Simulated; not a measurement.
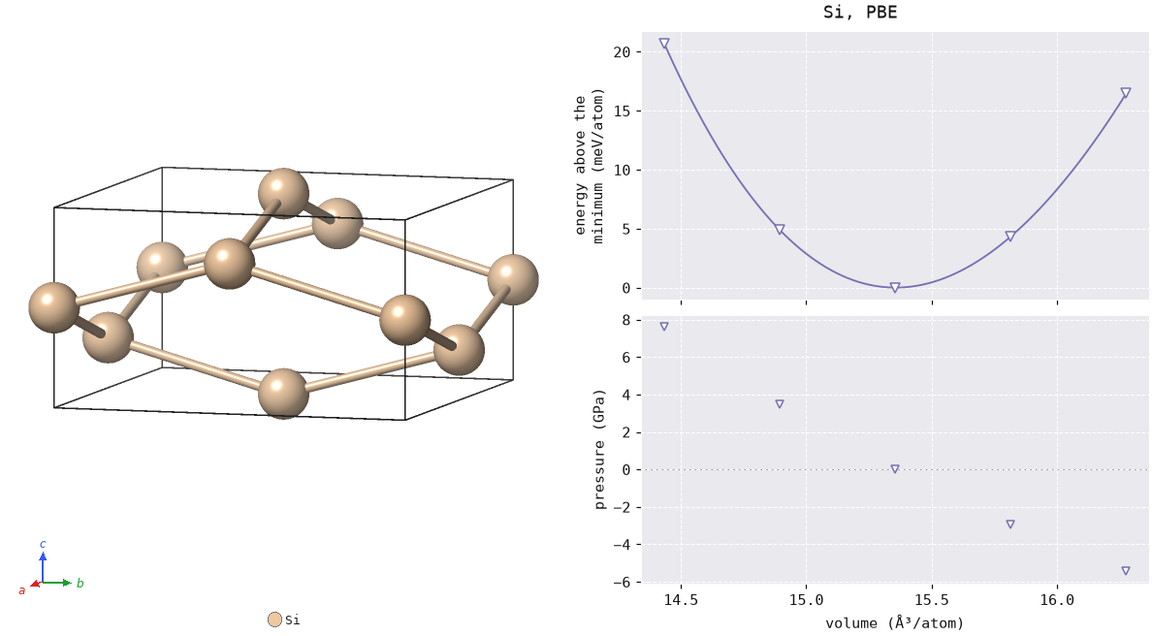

Plotted: energy above the minimum and pressure against volume for Si, space group I4_1/amd (No. 141). The conventional cell is drawn beside the plot.

Starting cell:
```cif
data_structure
_symmetry_space_group_name_H-M 'P 1'
_symmetry_Int_Tables_number 1
_cell_length_a 3.6549
_cell_length_b 3.6549
_cell_length_c 3.6549
_cell_angle_alpha 97.525
_cell_angle_beta 97.525
_cell_angle_gamma 137.568
_cell_volume 30.71
loop_
_atom_site_label
_atom_site_type_symbol
_atom_site_fract_x
_atom_site_fract_y
_atom_site_fract_z
_atom_site_occupancy
Si1 Si 0.25000 0.75000 0.50000 1
Si2 Si 0.50000 0.50000 0.00000 1
```

Calculation: third-order Birch-Murnaghan fit to density functional energies at scaled volumes of the given relaxed cell, shape and atoms relaxed at each volume (as far as symmetry leaves them free); energies count from the fitted minimum; plane waves with PAW datasets, Γ-centred k mesh. Level: PBE, no spin polarisation.

wave cutoff 420 eV; k mesh 18×18×18; occupations Gaussian; smearing width 0.1 eV.

**Give the fitted equation-of-state parameters.**

A third-order Birch–Murnaghan fit gives V0 = 15.36 Å³/atom, B0 = 107 GPa and B′ = 4.6.

**How does the pressure vary with volume?**

It falls from 7.61 GPa at volume 14.433 Å³/atom to −5.43 GPa at 16.276 Å³/atom, and changes sign near 15.36 Å³/atom.

The computed values:

```csv
volume (Å³/atom),energy above the minimum (meV/atom),pressure (GPa)
14.433,20.7,7.61
14.894,4.9,3.49
15.355,0.0,0.00
15.815,4.3,-2.94
16.276,16.5,-5.43
```

Wall time of the runs with 2 atoms in the input, where recorded: PBE cell relaxation, 17 s on 2 threads of Intel Xeon at 2.6 GHz (Ice Lake); PBE fixed-volume relaxation (4 runs), 32 to 37 s each on one thread (processor not recorded). This isn't a like-for-like benchmark. Some hosts were shared, so the times are rough. The program was a development build.
